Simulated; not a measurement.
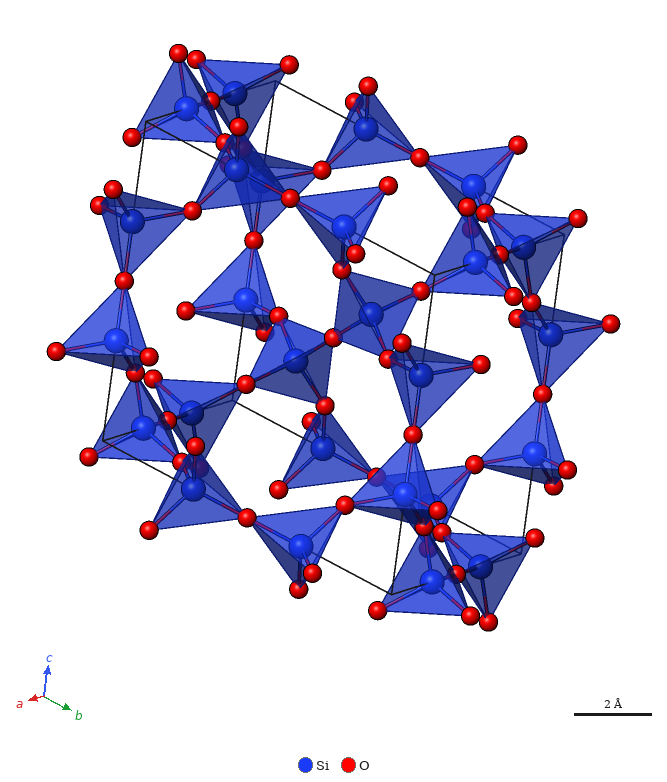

Figure 1. The structure (polyhedral view of the cell of the calculation, seen slightly off an axis; polyhedra are completed across the faces of the cell). An atom can appear more than once, as a periodic image.

Band-structure calculation, with input and output: SiO2 (part 1 of 2)

SiO2 (Im-3m, 24 atoms in the cell), computed with DFT r2SCAN, scalar-relativistic, plane waves, PAW, no spin polarisation.

The structure derives from a Materials Project entry.

## Log
```
scf.n_extra_bands = 60 over 64 filled bands (N_el = 128.0): the run solves 124 bands
Engine: dft, x86_64-unknown-linux-gnu
Pseudopotentials: kind: paw
Pseudopotential: Si, paw, valence charge 4, recommended cutoff 500 eV (meta_gga), Si.paw
Pseudopotential: O, paw, valence charge 6, recommended cutoff 500 eV (meta_gga), O.paw
Functional definition: r2SCAN
  parameter k0 = 0.174
  parameter k1 = 0.065
  parameter a1 = 4.9479
  exchange = r2scan_x(k0 = k0, k1 = k1, a1 = a1)
  correlation = r2scan_c
Crystal: 24 atoms, lattice volume = 482.885 Å³
Basis set: ecut = 500 eV, 12215 PW (Γ), exchange–correlation on 256×256×256 points (64 copies of the dense FFT grid, shifted against one another)
Bands: 124, of which v1, the nominal top of the filled ones, is band 64 counted from 1 (63 counted from 0)
Symmetry: 48 space group operations
Space group: Im-3m (ITA 229), of the structure as read, at distance tolerance 7.8e-5 Å
k-points: 8 of 64
Non-local potential: Si, projectors of the file, l = 0: 2, l = 1: 2, l = 2: 2
Non-local potential: O, projectors of the file, l = 0: 2, l = 1: 2, l = 2: 1
PAW form: soft (Blöchl's): semilocal exchange-correlation on the pseudo side does not see the compensation charge
PAW frozen core: Si, regenerated for the run's functional (the file was generated under x = pbe(κ = 0.804, μ = 0.2195149727645171), c = pbe(β = 0.06672455060314922))
PAW frozen core: O, regenerated for the run's functional (the file was generated under x = pbe(κ = 0.804, μ = 0.2195149727645171), c = pbe(β = 0.06672455060314922))
PAW one-centre angular grid: Si, 302 points (default); XC on 160 Gauss nodes
PAW one-centre angular grid: O, 302 points (default); XC on 160 Gauss nodes
Initial density: superposition of atomic densities (neutral atoms: chi_scale 0, normalization atom), corrected by the library's trained network
Initial wavefunctions: pseudopotential atomic-orbital guess
Functional: x = r2scan, c = r2scan; τ floored in thin density (d = 2e-4 eV/Å³)
SCF iter   1: F=—  HF=-14239.453095 eV  |F-HF|=—  |Δ(HF+E_count)|=         —  Δρ=5.78e-3  dr2=1.59e-1  dr2_τ=2.11e0  ethr=1.77e-3  ⟨swp⟩=6.1  Hψ=5007  notcnv=0  defer=249
preconditioner: auto → Resta (q_TF=auto, 2.187 Å⁻¹)  ε∞=1.9  [insulator: Δε(μ)=6.419 eV  Ē_g=20.253 eV  σ=0.020 eV  W_gap=1.00  n_scr=78 (ndim 8)  ℏωp=19.1 eV  f_vac=0.418  D(μ)=0.00/eV (n_scr^D=0)  ε∞_Penn≈1.9  vacuum switching on, ρ_ref=3.0e-2 e/Å³]
SCF iter   2: F=—  HF=-14240.134747 eV  |F-HF|=—  |Δ(HF+E_count)|=   6.82e-1  Δρ=3.68e-3  dr2=3.48e-2  dr2_τ=4.25e-3  ethr=1.25e-4  ⟨swp⟩=3.0  Hψ=1751  notcnv=0  defer=430
SCF iter   3: F=—  HF=-14240.141997 eV  |F-HF|=—  |Δ(HF+E_count)|=   7.25e-3  Δρ=9.17e-4  dr2=2.92e-3  dr2_τ=5.92e-4  ethr=2.72e-5  ⟨swp⟩=3.8  Hψ=1056  notcnv=0  defer=430
SCF iter   4: F=—  HF=-14240.142323 eV  |F-HF|=—  |Δ(HF+E_count)|=   3.26e-4  Δρ=2.50e-4  dr2=1.94e-4  dr2_τ=4.46e-5  ethr=2.28e-6  ⟨swp⟩=3.0  Hψ=1147  notcnv=0  defer=430
SCF iter   5: F=—  HF=-14240.142278 eV  |F-HF|=—  |Δ(HF+E_count)|=   4.45e-5  Δρ=7.19e-5  dr2=9.30e-6  dr2_τ=2.06e-6  ethr=1.52e-7  ⟨swp⟩=2.0  Hψ=1029  notcnv=0  defer=430
SCF iter   6: F=—  HF=-14240.142645 eV  |F-HF|=—  |Δ(HF+E_count)|=   3.67e-4  Δρ=2.21e-5  dr2=2.06e-6  dr2_τ=1.29e-7  ethr=7.27e-9  ⟨swp⟩=2.0  Hψ=1351  notcnv=0  defer=430
SCF iter   7: F=-14240.142645 eV  HF=-14240.142645 eV  |F-HF|=2.43e-8  |Δ(HF+E_count)|=   4.39e-7  Δρ=3.27e-6  dr2=3.15e-8  dr2_τ=2.07e-9  ethr=7.81e-11  ⟨swp⟩=21.2  Hψ=10573  notcnv=0
SCF 1 converged in 7 iterations: F = -14240.142645 eV  dr2 = 3.15e-8
  greatest PAW one-centre occupation: 0.869 electrons in one spin orbital (limit 2), on the O atom at site 23 (counted from 0), in its partial waves of l = 0
```

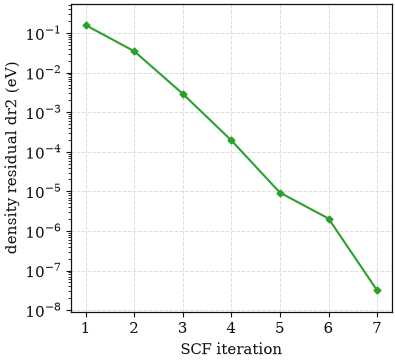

Figure 2. Convergence of the self-consistent field: density residual dr2 against the SCF iteration. The residual falls at every step.

```
NSCF: frozen V_eff on 62 k-points
NSCF: frozen V_eff on 16 k-points
WARN: The output density's exchange-correlation potential varies sharply where the density is thin. Do not read a vacuum level from v_tot or v_xc, or from such a field of the output density. On a cell that repeats whose density bears no net charge and no dipole along the vacuum's axis use v_es (v_loc + v_h of the components); under efield.dipole_correction with no amplitude use v_es + v_field, which holds any external_charges[].barrier, or the levels of the report's work_function block, which leave it out; under a non-zero efield.amplitude the vacuum is tilted and has no level; on a cell that repeats and bears such a dipole with no correction it is tilted too, and efield.dipole_correction with no amplitude gives each side of its ramp a level where efield: is served; in a cell that repeats whose density bears a net charge (total_charge, or a fill off its count) it is curved and has none; of a slab under crystal.periodic whose density bears no net charge use v_es, which has a level on each side, short of where the two are joined; of another it falls or rises all the way out and has none; of a slab beside external_charges read slab_vacuum_level instead, which it has where they leave it neutral. The grid or the basis barely resolves most such structure, and the values can differ between equally converged runs; as a rule a tighter scf.convergence.dr2_threshold does not remove it. Where the density itself ripples (under the LDA too) a higher basis.ecutwfc lessens it. The files hold the spikes' plane waves up to the density's cutoff. Files: v_tot_of_output_density and the like, and their columns of v_z.tsv (output.write_potential); v_xc_of_output_density and the like, and their columns of v_comp_z.tsv (output.write_potential_components). Measured: with its Gaussian average of σ = 0.25 Å subtracted twice, the exchange-correlation potential is over 0.1 eV at 11265 of the grid points where the equally averaged density (valence and model cores) is under 1e-3 e/Å³, and 3.28 eV at the most among them, at an averaged density of 2.5e-4 e/Å³. The input density's (outcome.potential() and, of a run that writes arrays, v_tot and v_xc) is over 0.1 eV, so measured, at 11409 points of its own thin density, 3.27 eV at the most. See output.write_potential in the manual, Limitations
SCF converged after 7 iterations
Free energy (F): -14240.142645 eV
Harris-Foulkes:  -14240.142645 eV  (|F-HF|=2.43e-8)
Internal energy: -14240.142645 eV  (E = F + TS)
E sigma→0 (E₀):  -14240.142645 eV
Fermi energy:    1.539046 eV
--- Per-component energies (eV) ---
  E_band       = -1135.279376
  E_kinetic    = 3242.632638
  E_local      = -13672.201557  (includes V_loc(G=0)·N_el)
  E_nonlocal   = 943.925408
  E_hartree    = 5486.058106
  E_xc         = -1599.480716
  E_vxc        = -2118.418390  (∫ρ·V_xc dr)
  E_paw        = -6736.230463  (= ΣΔE_a)
  E_vpaw       = -637.745726  (= ΣTr[D̂ρ^β])
  E_aug_tail   = 0.016596  (compensation charges beyond the density's cutoff)
  E_vtau       = 134.400356  (kinetic-family band-sum trace: ∫τ·v_τ [+ j·A + Jᵃ·Aᵃ] dr)
  E_ewald      = -1903.740139
  E_core_change = -1.122519  (= ΣΔE_core)
  E_smearing   = -0.000000  (= −TS)
  E_closure    = 0.000000  (closes the sum)
  Σ components = -14240.142645   (vs F -14240.142645, Δ=0.00e0)
--- Forces (eV/Å), atoms counted from 1 ---
  atom   1  Si    -0.00089923    -0.00089923    -0.00089923
  atom   2  Si    -0.00089923     0.00089923    -0.00089923
  atom   3  Si    -0.00089923    -0.00089923     0.00089923
  atom   4  Si     0.00089923    -0.00089923    -0.00089923
  atom   5  Si     0.00089923     0.00089923    -0.00089923
  atom   6  Si    -0.00089923     0.00089923     0.00089923
  atom   7  Si     0.00089923    -0.00089923     0.00089923
  atom   8  Si     0.00089923     0.00089923     0.00089923
  atom   9  O      0.00000000    -0.00000000     0.00000000
  atom  10  O      0.00000000    -0.00000000     0.00000000
  atom  11  O      0.00000000    -0.00000000    -0.00000000
  atom  12  O      0.00000000    -0.00000000     0.00000000
  atom  13  O      0.00366135     0.00366135     0.00000000
  atom  14  O      0.00366135     0.00000000     0.00366135
  atom  15  O      0.00366135     0.00000000    -0.00366135
  atom  16  O     -0.00000000     0.00366135    -0.00366135
  atom  17  O     -0.00000000     0.00366135     0.00366135
  atom  18  O     -0.00366135     0.00366135    -0.00000000
  atom  19  O      0.00366135    -0.00366135     0.00000000
  atom  20  O     -0.00366135    -0.00000000     0.00366135
  atom  21  O      0.00000000    -0.00366135    -0.00366135
  atom  22  O     -0.00366135    -0.00000000    -0.00366135
  atom  23  O      0.00000000    -0.00366135     0.00366135
  atom  24  O     -0.00366135    -0.00366135    -0.00000000
  max |Σ_I F_I| component: 4.34e-18 eV/Å
--- Stress (GPa, compression-positive) ---
       -0.002298      -0.000000      -0.000000
        0.000000      -0.002298      -0.000000
       -0.000000       0.000000      -0.002298
  P = ⅓ Tr σ = -0.0023 GPa (-0.023 kbar)
--- Band table (eV; the first three rows and the last of 8) ---
  k-point 0: bands = ["-22.0543", "-21.1611", "-21.1611", "-21.1611", "-21.1588", "-21.1588", "-21.1588", "-20.1237", "-20.0379", "-20.0379", "-20.0379", "-20.0025", "-20.0025", "-19.9828", "-19.9828", "-19.9828", "-11.4768", "-9.5223", "-9.5223", "-9.5223", "-8.9482", "-8.9482", "-8.9482", "-7.2396", "-7.2396", "-7.2396", "-7.1411", "-7.1411", "-6.9862", "-6.9862", "-6.9862", "-6.5141", "-5.5936", "-4.7672", "-4.7672", "-4.7672", "-4.6679", "-4.6679", "-4.2026", "-4.2026", "-4.2026", "-3.6293", "-3.6293", "-3.6293", "-3.5021", "-3.5021", "-3.5021", "-3.0791", "-3.0791", "-3.0791", "-3.0072", "-3.0072", "-2.9476", "-2.9476", "-2.9476", "-2.8897", "-2.8897", "-2.8897", "-2.6305", "-2.6305", "-1.7216", "-1.7216", "-1.7216", "-1.5960", "4.6741", "6.6376", "7.7849", "7.7849", "7.8047", "7.8047", "7.8047", "8.0474", "8.3326", "8.3326", "8.3326", "8.5649", "8.5649", "8.5649", "9.2102", "9.2102", "9.2102", "10.4992", "10.4992", "10.4992", "10.6695", "10.7793", "10.7793", "10.7793", "10.8956", "10.8956", "10.9067", "10.9067", "10.9067", "10.9317", "10.9317", "10.9939", "10.9939", "10.9939", "11.5368", "11.8876", "11.8876", "11.8876", "12.0171", "12.0171", "12.4053", "12.4053", "12.4053", "12.4844", "12.4844", "12.4844", "14.3032", "14.3032", "14.4505", "14.5061", "14.5061", "14.5061", "14.5632", "15.1442", "15.1442", "15.1442", "15.2693", "15.2693", "15.2693", "15.5228"]
  k-point 1: bands = ["-21.9987", "-21.4435", "-21.3766", "-21.1603", "-21.1595", "-20.9278", "-20.8450", "-20.1464", "-20.1128", "-20.0494", "-20.0393", "-20.0054", "-20.0052", "-19.9815", "-19.9803", "-19.9787", "-11.2871", "-9.9673", "-9.8041", "-9.5035", "-8.9769", "-8.6894", "-8.5620", "-7.3159", "-7.2237", "-7.2202", "-7.1320", "-7.1088", "-7.0381", "-6.9839", "-6.9349", "-6.6030", "-5.5302", "-4.8125", "-4.7908", "-4.7743", "-4.6729", "-4.6663", "-4.1646", "-4.1392", "-4.1013", "-3.7711", "-3.6749", "-3.6317", "-3.5875", "-3.4704", "-3.4374", "-3.2318", "-3.0972", "-3.0886", "-3.0822", "-3.0709", "-2.9846", "-2.9539", "-2.9236", "-2.9107", "-2.8934", "-2.8926", "-2.4121", "-2.2883", "-1.8251", "-1.8237", "-1.7519", "-1.5993", "4.9402", "6.5191", "7.1373", "7.5668", "7.7243", "7.7433", "7.8872", "8.0922", "8.3645", "8.5308", "8.5745", "8.6239", "8.7325", "8.8745", "9.4258", "9.4925", "9.7029", "9.9074", "10.1581", "10.1786", "10.2222", "10.2562", "10.3932", "10.5081", "10.5285", "10.6385", "10.7772", "10.8915", "10.9075", "10.9695", "11.3224", "11.3812", "11.4005", "11.4355", "11.4848", "11.8332", "11.9211", "11.9606", "11.9970", "12.0981", "12.4940", "12.7861", "12.8470", "12.9664", "13.0903", "13.2440", "13.6170", "14.0739", "14.1760", "14.2538", "14.3253", "14.3458", "14.4631", "14.5728", "14.7830", "14.7941", "15.0640", "15.0887", "15.2658", "15.5002"]
```

Time and hardware: the r2SCAN single point behind this (24 atoms in its input) took 2.8 min on 4 threads of Intel Xeon at 2.5 GHz (Skylake/Cascade Lake), with a peak memory of 3.9 GiB. The command was `dft run input.yaml --threads 4 --pin off --max-ram 10240MiB --backend cpu --events-out ev --progress --plain --runs-dir out`. The host was shared with other jobs. The program was a development build.
